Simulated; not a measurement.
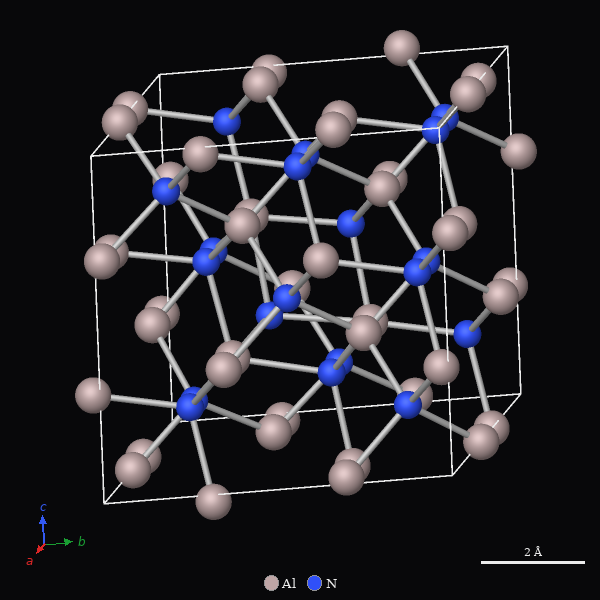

Ball-and-stick representation of a periodic structure, projected slightly off an axis. The supercell is outlined; an atom on or near a face, edge or corner is repeated at each equivalent position. The host is AlN, in a cell of 36 sites, and the cell is neutral.

### Which defect is modelled here, and what are its neighbours?

An interstitial nitrogen atom. It is bonded to three Al in a trigonal pyramidal arrangement at about 2.0 Å.

Calculation details: DFT PBE, scalar-relativistic, plane waves, PAW; cutoff 420 eV, k-points on a 2×2×2 grid, Gaussian smearing of 0.02 eV, collinear spins.

### Is a magnetic moment found?

Yes, a net moment of 3.0 μB per cell in this solution.

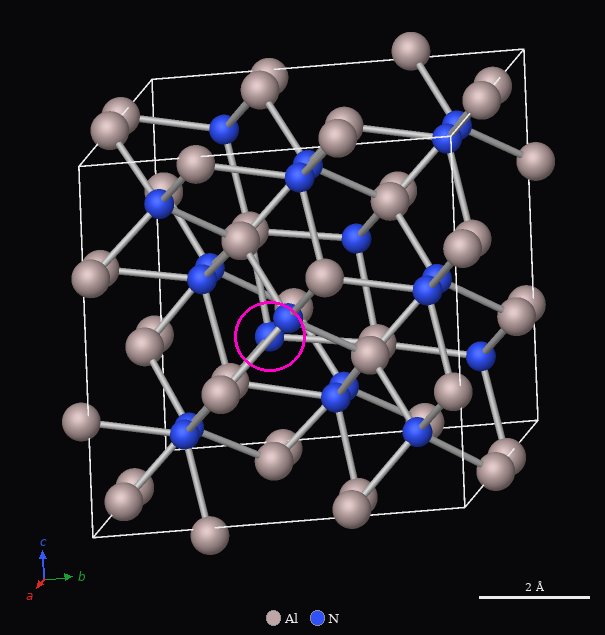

The same cell with a ring at the defect's site.

The atoms were relaxed in the host's cell with DFT PBE, scalar-relativistic, plane waves, PAW.

Time and hardware: the PBE relaxation behind this (37 atoms in its input) took 58 s (wall time) on 8 threads of Arm Neoverse V1, with a peak memory of 1.7 GiB. The machine was shared, so the time is rough. The program was a development build.
